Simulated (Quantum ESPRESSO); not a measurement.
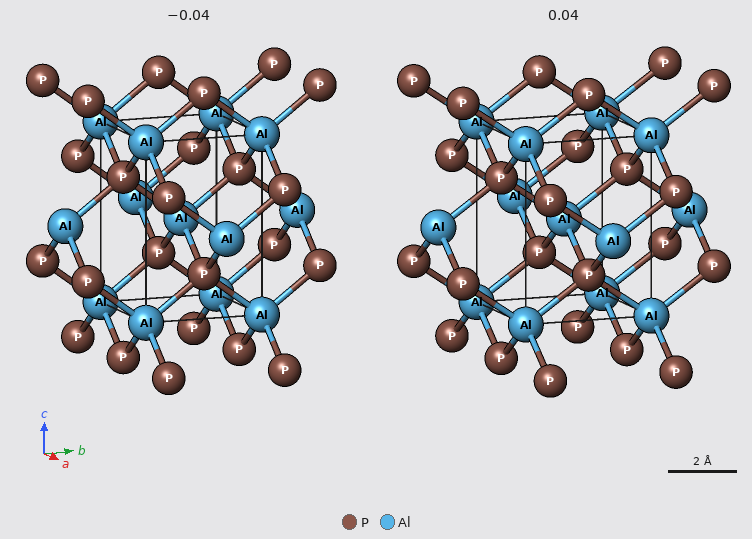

A crystal of AlP (set up in I-4m2), held at several strains, with the atoms relaxed (per unit of the tabulated number the cell is strained by 1.0 along b, 1.0 along a). The picture shows the first and the last member. A ball-and-stick model of the conventional cell (2 times the calculation's cell), seen slightly off an axis. Lengths and directions refer to the drawn axes.

Computed with Quantum ESPRESSO 7.5: PBE, SSSP 1.3 efficiency PBE. Settings: plane-wave cutoff 748.3 eV; k-point mesh 8 × 8 × 8; occupations fermi-dirac; smearing width 0.05 eV; no spin polarisation.

| strain | energy (meV/atom) |
| --- | --- |
| −0.04 | 73.18 |
| −0.02 | 24.83 |
| −0.01 | 9.65 |
| 0 | 0.00 |
| 0.01 | −4.43 |
| 0.02 | ? |
| 0.04 | 10.61 |

> Fill in the missing row.

A parabola through three neighbouring rows (0, 0.01, 0.04) gives, with Lagrange weights, (−0.5000)(0.00) + (1.3333)(−4.43) + (0.1667)(10.61) = −4.14 meV/atom. The calculation gives −3.94 meV/atom. The estimate is 0.20 meV/atom too low. The lowest tabulated energy lies at 0.01, so the unstrained cell isn't a minimum along this strain at this level. From the first member to the last: Al–P 2.298 → 2.424 Å.

The whole series:

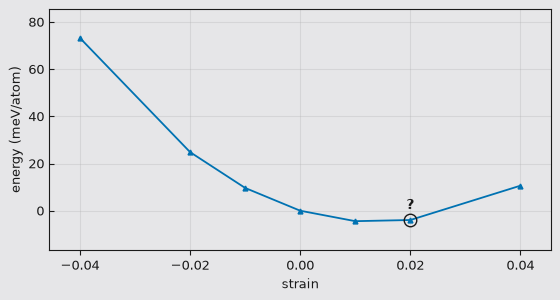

Whether another phase lies lower wasn't checked.

Timing: 7 timed runs behind this (PBE relaxation; inputs of 2 atoms) needed 22 to 38 s of wall time each (median 29 s), on one thread of Arm Neoverse V1. Launch command: `OMP_NUM_THREADS=1 pw.x -in pw.in > pw.out`. The hosts were shared with other jobs.
